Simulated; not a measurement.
# Ni: a failed or faulty run and its cure

System: Ni (I4/mmm, 1 atom in the cell).
Method of run 1: DFT, PBEsol, plane waves, PAW, spin-polarised.

The structure derives from a Materials Project entry. Some settings of this run were made unusual or wrong on purpose. Text and figures count atoms from 1; the logs count them from 0 in places.

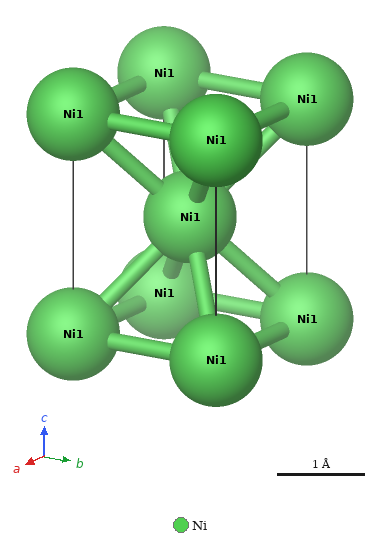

**Figure 1.** The input geometry (ball-and-stick view of the cell 2 times as large as that of the calculation, set on its symmetry axes, seen at an oblique angle; atoms are numbered from 1 in the order of the input). Near neighbours in the crystal (not all of them lie inside the picture): Ni has 12 Ni at 1.93 to 1.97 Å.

**Input, run 1**
```yaml
crystal:
  lattice:
    - [0.0, 1.39005835, 1.33445601]
    - [1.39005835, 0.0, 1.33445601]
    - [1.39005835, 1.39005835, 0.0]
  atoms:
    - { symbol: Ni, position: [0.0, 0.0, 0.0], spin: 1.0 }
hamiltonian:
  xc: pbesol
  pseudopotentials: { kind: paw }
magnetization:
  spin_polarized: true
kpoints:
  mp_grid: { grid: [11, 11, 11] }
scf:
  occupations: { method: fermi_dirac, width: 0.05 }
  max_iter: 100
output:
  forces: true
  stress: true
  eigenvalues: true
```

Command:
```bash
dft run input.yaml --threads 2 --pin off --max-ram 5632MiB --backend cpu --events-out ev --progress --plain --runs-dir out
```

Hardware: 2 threads of Arm Neoverse V2, 24 GiB of memory available, shared host.

**Output, shortened to warnings, some set-up lines, iterations and results (run 1)**
```
Basis set: ecut = 420 eV, 113 PW (Γ), exchange–correlation on 30×30×30 points (8 copies of the dense FFT grid, shifted against one another)
Symmetry: 16 space group operations
k-points: 126 of 1331
Initial density: superposition of atomic densities (chi_scale 0.1, normalization cell)
[...]
SCF iter   1: F=—  HF=-5786.466271 eV  |F-HF|=—  |Δ(HF+E_count)|=         —  Δρ=1.94e-1 (↑1.94e-1 ↓1.31e-1)  dr2=2.66e-1  dr2_m=1.16e0  M=0.210 μB ∫|m|=0.214 μB  β_m=0.30  …
SCF iter   2: F=—  HF=-5790.755373 eV  |F-HF|=—  |Δ(HF+E_count)|=    4.29e0  Δρ=1.28e-1 (↑9.31e-2 ↓1.28e-1)  dr2=3.01e-2  dr2_m=5.50e-1  M=0.220 μB ∫|m|=0.222 μB  β_m=0.52  …
SCF iter   3: F=—  HF=-5796.430630 eV  |F-HF|=—  |Δ(HF+E_count)|=    5.68e0  Δρ=9.77e-2 (↑9.77e-2 ↓3.21e-2)  dr2=3.35e-1  dr2_m=7.47e-2  M=0.183 μB ∫|m|=0.187 μB  β_m=0.45  …
SCF iter   4: F=—  HF=-5797.529217 eV  |F-HF|=—  |Δ(HF+E_count)|=    1.10e0  Δρ=5.00e-3 (↑4.12e-3 ↓5.00e-3)  dr2=7.37e-4  dr2_m=5.00e-5  M=0.224 μB ∫|m|=0.229 μB  β_m=0.65  …
SCF iter   5: F=—  HF=-5797.812663 eV  |F-HF|=—  |Δ(HF+E_count)|=   2.83e-1  Δρ=2.49e-2 (↑2.49e-2 ↓1.64e-2)  dr2=3.84e-2  dr2_m=9.54e-4  M=0.265 μB ∫|m|=0.269 μB  β_m=0.65  …
[... 5 lines ...]
SCF iter  11: F=-5797.873783 eV  HF=-5797.873782 eV  |F-HF|=3.48e-7  |Δ(HF+E_count)|=   3.69e-6  Δρ=1.62e-4 (↑1.53e-4 ↓1.62e-4)  dr2=4.85e-9  dr2_m=1.17e-6  M=0.339 μB …
SCF iter  12: F=-5797.873783 eV  HF=-5797.873783 eV  |F-HF|=3.66e-8  |Δ(HF+E_count)|=   4.27e-7  Δρ=4.25e-5 (↑3.75e-5 ↓4.25e-5)  dr2=1.05e-9  dr2_m=7.53e-8  M=0.340 μB …
SCF iter  13: F=-5797.873783 eV  HF=-5797.873783 eV  |F-HF|=2.00e-9  |Δ(HF+E_count)|=   4.48e-8  Δρ=4.84e-6 (↑4.84e-6 ↓4.74e-6)  dr2=2.45e-11  dr2_m=1.04e-9  M=0.340 μB …
SCF iter  14: F=-5797.873783 eV  HF=-5797.873783 eV  |F-HF|=0.00e0  |Δ(HF+E_count)|=   2.48e-9  Δρ=2.04e-7 (↑2.04e-7 ↓1.40e-7)  dr2=7.26e-13  dr2_m=3.66e-13  M=0.340 μB …
SCF 1 converged in 14 iterations: F = -5797.873783 eV  dr2 = 7.26e-13
at 1 of the mixer's solves, the last at iteration 7, it left a direction of its history that read negative out of its fit and stepped the other way along it
SCF converged after 14 iterations
Magnetization: 0.3400 μB (9.1700 up, 8.8300 down)
Absolute magnetization: 0.3450 μB (∫|ρ↑−ρ↓|, with the PAW one-centre terms)
Spin contamination: 0.0004 ħ² per cell (⟨S²⟩ above its minimum at these occupations)
Per-site moments (μB) at R_I (Å): [(0.3398262636713211, 0.7948560383887429)]
Free energy (F): -5797.873783 eV
Harris-Foulkes:  -5797.873783 eV  (|F-HF|=0.00e0)
Internal energy: -5797.862594 eV  (E = F + TS)
E sigma→0 (E₀):  -5797.868188 eV
Entropy (-TS):   -0.011189 eV (-11.189 meV/atom)
Fermi energy:    43.229974 eV
--- Per-component energies (eV) ---
  E_band       = 116.383089
  E_kinetic    = 310.162650
  E_local      = -2140.895405  (includes V_loc(G=0)·N_el)
  E_nonlocal   = 653.308163
  E_hartree    = 972.985414
  E_xc         = -93.472536
  E_vxc        = -121.260229  (∫ρ·V_xc dr)
  E_paw        = -1600.449337  (= ΣΔE_a)
  E_vpaw       = -530.903372  (= ΣTr[D̂ρ^β])
  E_aug_tail   = 0.000475  (compensation charges beyond the density's cutoff)
  E_ewald      = -3899.699307
  E_core_change = 0.197289  (= ΣΔE_core)
  E_smearing   = -0.011189  (= −TS)
  E_closure    = 0.000000  (closes the sum)
  Σ components = -5797.873783   (vs F -5797.873783, Δ=0.00e0)
--- Forces (eV/Å), atoms counted from 1 ---
  atom   1  Ni     0.00000000     0.00000000     0.00000000
  max |Σ_I F_I| component: 6.16e-33 eV/Å
--- Stress (GPa, compression-positive) ---
      831.568773       0.000000       0.000000
        0.000000     831.568773       0.000000
        0.000000       0.000000     844.231916
  P = ⅓ Tr σ = 835.7898 GPa (8357.898 kbar)
```

Q: What should be changed in this input?

A: This input holds a deliberate fault: a lattice far too small (`crystal.lattice`). The atoms are squeezed together and the pressure is enormous. The program still converged; that alone doesn't make its numbers results for the intended system.

A run of the same system that converges differs from this input as follows (lines with − go, lines with + come):
```diff
-    - [0.0, 1.39005835, 1.33445601]
-    - [1.39005835, 0.0, 1.33445601]
-    - [1.39005835, 1.39005835, 0.0]
+    - [0.0, 1.737572933, 1.7201972037]
+    - [1.737572933, 0.0, 1.7201972037]
+    - [1.737572933, 1.737572933, 0.0]
-  max_iter: 100
```

**Output, shortened to warnings, some set-up lines, iterations and results (run 2)**
```
Basis set: ecut = 420 eV, 181 PW (Γ), exchange–correlation on 36×36×36 points (8 copies of the dense FFT grid, shifted against one another)
Symmetry: 16 space group operations
k-points: 126 of 1331
Initial density: superposition of atomic densities (chi_scale 0.1, normalization cell)
[...]
SCF iter   1: F=—  HF=-5804.391287 eV  |F-HF|=—  |Δ(HF+E_count)|=         —  Δρ=8.43e-2 (↑5.76e-2 ↓8.43e-2)  dr2=1.22e0  dr2_m=2.07e-2  M=0.899 μB ∫|m|=0.955 μB  β_m=0.30  …
SCF iter   2: F=—  HF=-5804.037636 eV  |F-HF|=—  |Δ(HF+E_count)|=   3.54e-1  Δρ=7.43e-2 (↑2.49e-2 ↓7.43e-2)  dr2=4.20e-1  dr2_m=8.97e-2  M=0.664 μB ∫|m|=0.725 μB  β_m=0.24  …
SCF iter   3: F=—  HF=-5804.209797 eV  |F-HF|=—  |Δ(HF+E_count)|=   1.72e-1  Δρ=3.74e-2 (↑1.61e-2 ↓3.74e-2)  dr2=2.99e-2  dr2_m=5.96e-2  M=0.669 μB ∫|m|=0.734 μB  β_m=0.62  …
SCF iter   4: F=—  HF=-5804.792037 eV  |F-HF|=—  |Δ(HF+E_count)|=   5.82e-1  Δρ=4.81e-2 (↑1.54e-2 ↓4.81e-2)  dr2=2.13e-1  dr2_m=3.31e-2  M=0.598 μB ∫|m|=0.673 μB  β_m=0.62  …
SCF iter   5: F=—  HF=-5804.935256 eV  |F-HF|=—  |Δ(HF+E_count)|=   1.43e-1  Δρ=2.86e-2 (↑5.41e-3 ↓2.86e-2)  dr2=5.32e-2  dr2_m=1.92e-2  M=0.586 μB ∫|m|=0.667 μB  β_m=0.79  …
SCF iter   6: F=—  HF=-5804.982252 eV  |F-HF|=—  |Δ(HF+E_count)|=   4.70e-2  Δρ=9.44e-3 (↑6.08e-3 ↓9.44e-3)  dr2=7.78e-4  dr2_m=5.70e-3  M=0.577 μB ∫|m|=0.661 μB  β_m=0.83  …
SCF iter   7: F=—  HF=-5804.982046 eV  |F-HF|=—  |Δ(HF+E_count)|=   2.05e-4  Δρ=6.37e-3 (↑4.13e-3 ↓6.37e-3)  dr2=3.47e-4  dr2_m=2.61e-3  M=0.576 μB ∫|m|=0.660 μB  β_m=0.47  …
SCF iter   8: F=—  HF=-5804.981783 eV  |F-HF|=—  |Δ(HF+E_count)|=   2.63e-4  Δρ=3.68e-4 (↑3.68e-4 ↓2.65e-4)  dr2=2.33e-5  dr2_m=6.06e-7  M=0.575 μB ∫|m|=0.658 μB  β_m=0.73  …
SCF iter   9: F=—  HF=-5804.981794 eV  |F-HF|=—  |Δ(HF+E_count)|=   1.12e-5  Δρ=2.71e-4 (↑6.87e-5 ↓2.71e-4)  dr2=6.20e-6  dr2_m=1.26e-6  M=0.575 μB ∫|m|=0.658 μB  β_m=0.78  …
SCF iter  10: F=—  HF=-5804.981799 eV  |F-HF|=—  |Δ(HF+E_count)|=   5.27e-6  Δρ=5.03e-5 (↑3.11e-5 ↓5.03e-5)  dr2=3.93e-7  dr2_m=1.13e-8  M=0.575 μB ∫|m|=0.658 μB  β_m=0.85  …
SCF iter  11: F=—  HF=-5804.981799 eV  |F-HF|=—  |Δ(HF+E_count)|=   2.25e-7  Δρ=2.74e-6 (↑2.74e-6 ↓2.44e-6)  dr2=1.27e-9  dr2_m=4.08e-11  M=0.575 μB ∫|m|=0.658 μB  β_m=0.87  …
SCF iter  12: F=-5804.981799 eV  HF=-5804.981799 eV  |F-HF|=4.09e-11  |Δ(HF+E_count)|=  1.59e-10  Δρ=7.19e-7 (↑2.52e-7 ↓7.19e-7)  dr2=5.48e-11  dr2_m=6.18e-12  M=0.575 μB …
SCF 1 converged in 12 iterations: F = -5804.981799 eV  dr2 = 5.48e-11
SCF converged after 12 iterations
Magnetization: 0.5753 μB (9.2876 up, 8.7124 down)
Absolute magnetization: 0.6591 μB (∫|ρ↑−ρ↓|, with the PAW one-centre terms)
Spin contamination: 0.0049 ħ² per cell (⟨S²⟩ above its minimum at these occupations)
Per-site moments (μB) at R_I (Å): [(0.6110353224207237, 1.008580477510227)]
Free energy (F): -5804.981799 eV
Harris-Foulkes:  -5804.981799 eV  (|F-HF|=4.09e-11)
Internal energy: -5804.968539 eV  (E = F + TS)
E sigma→0 (E₀):  -5804.975169 eV
Entropy (-TS):   -0.013261 eV (-13.261 meV/atom)
Fermi energy:    19.072189 eV
--- Per-component energies (eV) ---
  E_band       = -268.426702
  E_kinetic    = 283.249565
  E_local      = -3358.780300  (includes V_loc(G=0)·N_el)
  E_nonlocal   = 635.842994
  E_hartree    = 1401.558575
  E_xc         = -84.897016
  E_vxc        = -109.885707  (∫ρ·V_xc dr)
  E_paw        = -1594.161031  (= ΣΔE_a)
  E_vpaw       = -521.971443  (= ΣTr[D̂ρ^β])
  E_aug_tail   = 0.000485  (compensation charges beyond the density's cutoff)
  E_ewald      = -3087.979099
  E_core_change = 0.197289  (= ΣΔE_core)
  E_smearing   = -0.013261  (= −TS)
  E_closure    = -0.000000  (closes the sum)
  Σ components = -5804.981799   (vs F -5804.981799, Δ=0.00e0)
--- Forces (eV/Å), atoms counted from 1 ---
  atom   1  Ni    -0.00000000    -0.00000000     0.00000000
  max |Σ_I F_I| component: 7.40e-32 eV/Å
--- Stress (GPa, compression-positive) ---
       -0.919393       0.000000       0.000000
        0.000000      -0.919393       0.000000
        0.000000       0.000000       0.534672
  P = ⅓ Tr σ = -0.4347 GPa (-4.347 kbar)
```

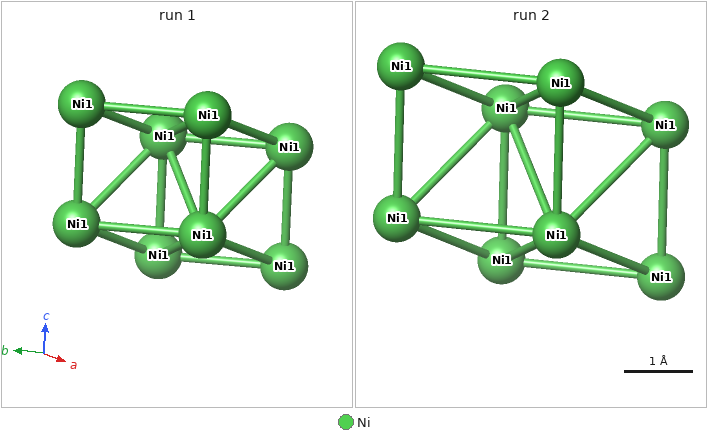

**Figure 2.** The two input geometries at one scale (ball-and-stick view of the reduced cell, seen at an oblique angle). No atom moves by more than 0.005 Å relative to the cell. The volume changes by +101.4 %, with a = b = c 1.927 → 2.445 Å (+26.9 %), α 92.3° → 90.6°, β 118.7° → 119.7°, γ 118.7° → 119.7°. Among the contacts that change: Ni1–Ni1 1.927 → 2.445 Å.

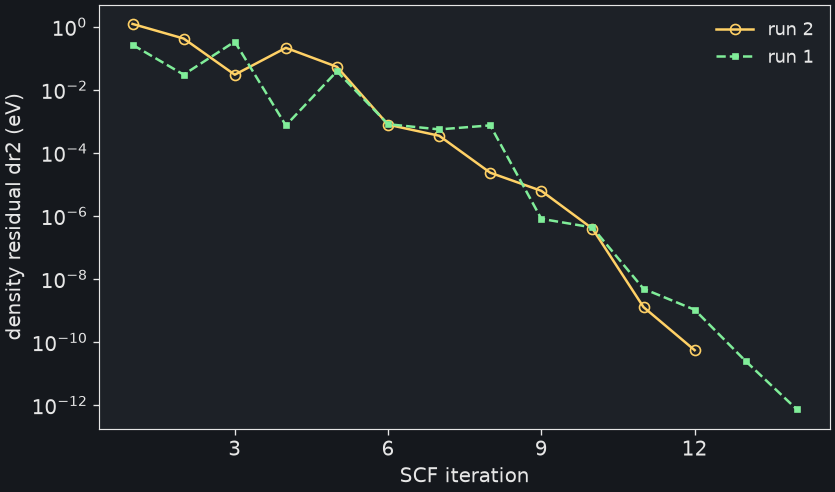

**Figure 3.** Convergence of the two runs: density residual dr2 against the SCF iteration. Run 2 takes 12 iterations in all, and run 1 takes 14.

**The two runs side by side**

| quantity | run 1 | run 2 |
| --- | --- | --- |
| outcome | converged | converged |
| free energy per atom (eV) | −5797.8738 | −5804.9818 |
| energy per atom, smearing taken to zero (eV) | −5797.8682 | −5804.9752 |
| gap on the mesh (eV) | 0.00 | 0.00 |
| net moment of the cell (μB) | 0.34 | 0.58 |
| absolute moment of the cell (μB) | 0.34 | 0.66 |
| pressure (GPa) | 835.79 | −0.43 |
| volume per atom (Å³) | 5.16 | 10.39 |
| largest force (eV/Å) | 0.000 | 0.000 |
| SCF iterations | 14 | 12 |
| irreducible k-points | 126 | 126 |
| plane waves at Γ | 113 | 181 |
| wall time (shared host) | 2 s | 2.4 s |

With the same functional and potentials, run 2 lies 7108.0 meV per atom lower. The net moment of the cell goes from 0.34 to 0.58 μB. The pressure goes from 835.79 to −0.43 GPa. The volume per atom goes from 5.16 to 10.39 Å³. The SCF takes 12 iterations against 14. The plane waves at Γ go from 113 to 181.
